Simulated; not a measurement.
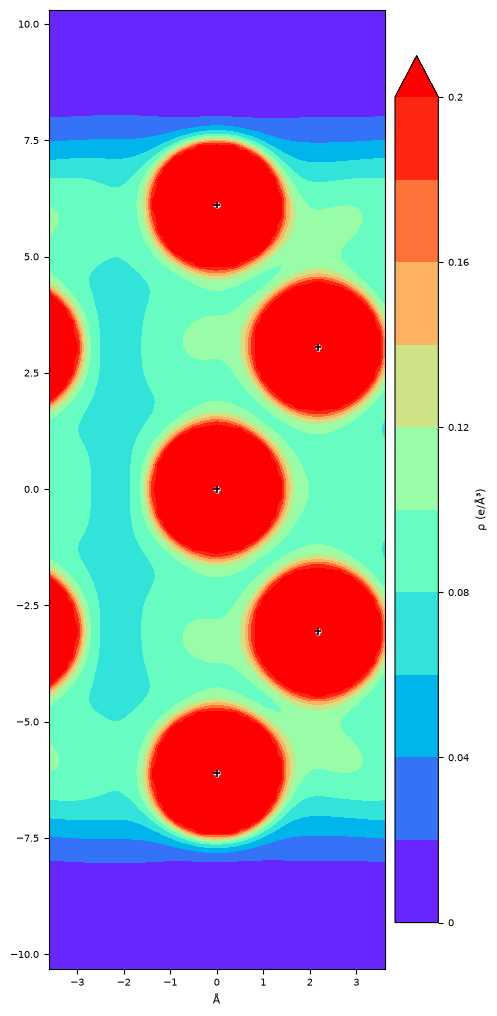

The valence charge density (pseudo) on a plane through atoms (crosses mark nuclei in the plane).

Theory: DFT PBE, scalar-relativistic, plane waves, PAW.

Candidates:
A. ZnSiP2, a = 5.42 Å, b = 5.42 Å, c = 10.54 Å, α = 90.00°, β = 90.00°, γ = 90.00°. Space group I-42d; a structure from a database of computed crystals, not necessarily the ambient phase.
B. LaCu2, a = 4.34 Å, b = 4.34 Å, c = 3.87 Å, α = 90.00°, β = 90.00°, γ = 120.00°. Space group P6/mmm; computed without spin polarisation.
C. La (slab), a = 3.77 Å, b = 3.77 Å, c = 27.22 Å, α = 90.00°, β = 90.00°, γ = 120.00°. Computed without spin polarisation.

Q: Which candidate gave the map?

A: Candidate C: La on the (110) plane of the calculation cell, a cut from vacuum to vacuum, which holds La. La–La (3.75 Å): the density is about 0.1 e/Å³ at the midpoint.

Time and hardware: 3 timed runs behind this (inputs of 3 to 8 atoms) took 22 to 72 s of wall time each, on 1 to 4 threads of various Arm Neoverse and Intel Xeon processors. The hosts were shared with other jobs. The program was a development build.
